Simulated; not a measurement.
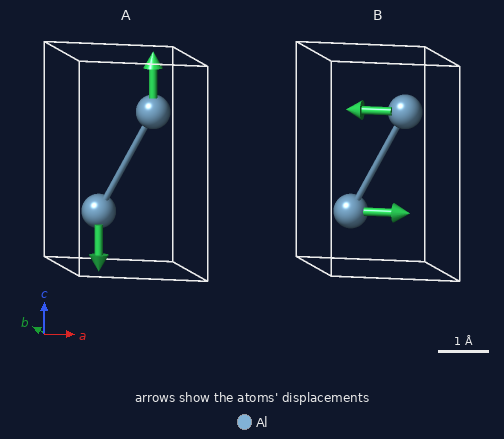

Modes of crystalline Al relaxed at 15 GPa, space group P6₃/mmc (No. 194), at the zone centre (one member of each degenerate set). The green arrows are the displacements of the atoms (eigenvector over the root of the mass), of arbitrary overall length and sign. The picture is a ball-and-stick view of the cell of the calculation, seen slightly off an axis.

Method: DFT PBE+D3(BJ), scalar-relativistic, plane waves, PAW.

The frequencies depend somewhat on the k-mesh and the smearing.

### Give the symmetry species and the selection rules of each.

A is B₁g, silent by symmetry (neither infrared- nor Raman-active) (424 cm⁻¹). B is E₂g, Raman-active by symmetry (196 cm⁻¹). The crystal has a centre of inversion, so no mode is both. In a metal the free carriers screen the infrared response.

Time and hardware: the PBE+D3(BJ) phonon run behind this needed 17 s of wall time on one thread of Intel Xeon Platinum 8488C (Sapphire Rapids), with a peak memory of 0.65 GiB. The host was shared, and the program was a development build.
